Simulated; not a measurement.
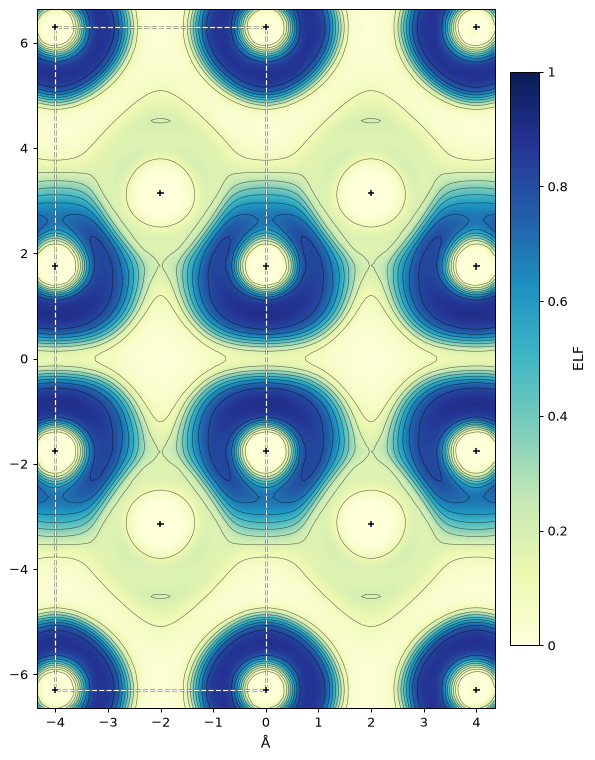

The ELF on a plane through atoms (crosses mark nuclei in the plane).

All numbers below come from DFT, r2SCAN, plane waves, PAW.

Candidates:
A. KI, a = 5.92 Å, b = 5.92 Å, c = 6.90 Å, α = 90.00°, β = 90.00°, γ = 120.00°. Space group P6₃/mmc; started from the wurtzite prototype, which need not be the ambient phase; changed on purpose from its base cell (hydrostatic strain -2.0%).
B. BaAlGeH, a = 4.10 Å, b = 4.10 Å, c = 5.46 Å, α = 90.00°, β = 90.00°, γ = 120.00°. Space group P3m1; a cell that goes back to a database of computed crystals (as listed there, or changed since), not necessarily the ambient phase; started from the database structure prototype, which need not be the ambient phase; changed on purpose from its base cell (epitaxial xy strain -5.7%); computed pressure about 7 GPa in this cell.
C. BaZn$_{2}$P$_{2}$, a = 4.00 Å, b = 4.00 Å, c = 12.59 Å, α = 90.00°, β = 90.00°, γ = 90.00°. Space group I4/mmm; started from the measured structure prototype, which need not be the ambient phase; changed on purpose from its base cell (uniaxial z strain -5.2%); computed pressure about 3 GPa in this cell.

Q: Which system is this?

A: Candidate C: BaZn$_{2}$P$_{2}$ on the (100) plane of the conventional cell, which holds Ba, Zn and P. Zn–P (2.44 Å): the ELF peaks at about 0.80 in the valence shell of P, 0.9 Å from its nucleus, and is about 0.55 at the midpoint.

Time and hardware: 3 timed runs behind this (r2SCAN single point; inputs of 4 to 5 atoms) took 5.5 to 22 s of wall time each, on 4 threads of Arm Neoverse N1 or Arm Neoverse V2. Launch command: `dft run input.yaml --threads 4 --pin off --max-ram 4608MiB --backend cpu --events-out ev --progress --plain --runs-dir out`. The hosts were shared, so the times are rough. The program was a development build.
